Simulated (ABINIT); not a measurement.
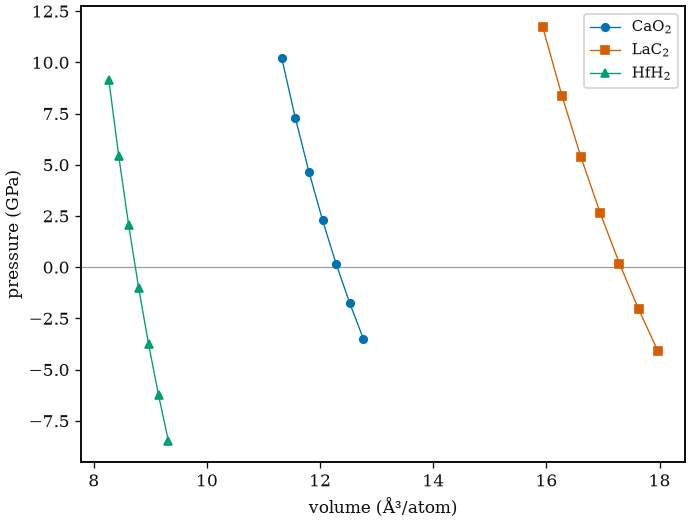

**Figure.** Pressure against volume, with one curve for each compound, for CaO₂, HfH₂ and LaC₂ (all in space group I4/mmm (No. 139)).

Settings that differ: CaO2: wave cutoff 626 eV, k mesh 11×11×11; LaC2: wave cutoff 544 eV, k mesh 10×10×10; HfH2: wave cutoff 680 eV, k mesh 11×11×11.

The fitted equilibrium volumes, smallest first, are HfH₂ 8.743, CaO₂ 12.324, LaC₂ 17.330 Å³/atom. The fitted bulk moduli, smallest first, are CaO₂ 102.2, LaC₂ 117.7, HfH₂ 148.3 GPa. For CaO₂, the pressure falls from 10.23 GPa at volume 11.32 Å³/atom to −3.50 GPa at 12.77 Å³/atom, and changes sign near 12.30 Å³/atom. For LaC₂, the pressure falls from 11.72 GPa at volume 15.93 Å³/atom to −4.08 GPa at 17.97 Å³/atom, and changes sign near 17.32 Å³/atom. For HfH₂, the pressure falls from 9.16 GPa at volume 8.2646 Å³/atom to −8.50 GPa at 9.3197 Å³/atom, and changes sign near 8.73 Å³/atom.

Method: plane-wave DFT, no spin polarisation; energies at scaled volumes of the given cell, shape and fractions fixed, counted from the fit's minimum, third-order Birch-Murnaghan fit (ABINIT 10.8.3). Level: PBE.

occupations Fermi–Dirac; smearing width 0.05 eV; potentials JTH PAW PBE v2.0.

Keep in mind: paw spheres overlap (LaC2); pressures at fixed basis lie under the slope of the energies; the atomic fractions, and in a volume scan the shape, are frozen while scaling, which makes layered, chain and framework solids too stiff.

One of the inputs:
```
# Datasets: one volume each
ndtset 7
getwfk -1
scalecart1 3*0.9795861087
scalecart2 3*0.9864848297
scalecart3 3*0.9932883884
scalecart4 3*1.0000000000
scalecart5 3*1.0066227096
scalecart6 3*1.0131594038
scalecart7 3*1.0196128224

# Pseudopotentials
pp_dirpath "./"
pseudos "La.GGA_PBE-JTH.xml, C.GGA_PBE-JTH.xml"

# Structure
acell 3*1.0
rprim
    -3.7170912871     3.7170912871     6.2096400455
     3.7170912871    -3.7170912871     6.2096400455
     3.7170912871     3.7170912871    -6.2096400455
ntypat 2
znucl 57 6
natom 3
typat 1 2 2
xred
     0.0000000000     0.0000000000     0.0000000000
     0.5970000000     0.5970000000     0.0000000000
     0.4030000000     0.4030000000     0.0000000000

# Plane-wave basis
ecut 20.0
pawecutdg 40.0
pawovlp -1

# k points
kptopt 1
ngkpt 10 10 10
nshiftk 1
shiftk 0.0 0.0 0.0

# Exchange and correlation
ixc 11

# Bands and occupations
nband 17
occopt 3
tsmear 0.00183747

# SCF cycle
nstep 100
tolvrs 1.0e-9

# Output
iomode 3
prtwf 1
prtden 0
prteig 0
prtebands 0
```

Launched with:
```bash
abinit run.abi > log 2>&1
```

Cost: 3 timed runs behind this (PBE equation of state; inputs of 3 atoms) took 3.3 to 12 min of wall time each, on one thread of Arm Neoverse V1 or Arm Neoverse V2. The hosts were shared with other jobs.
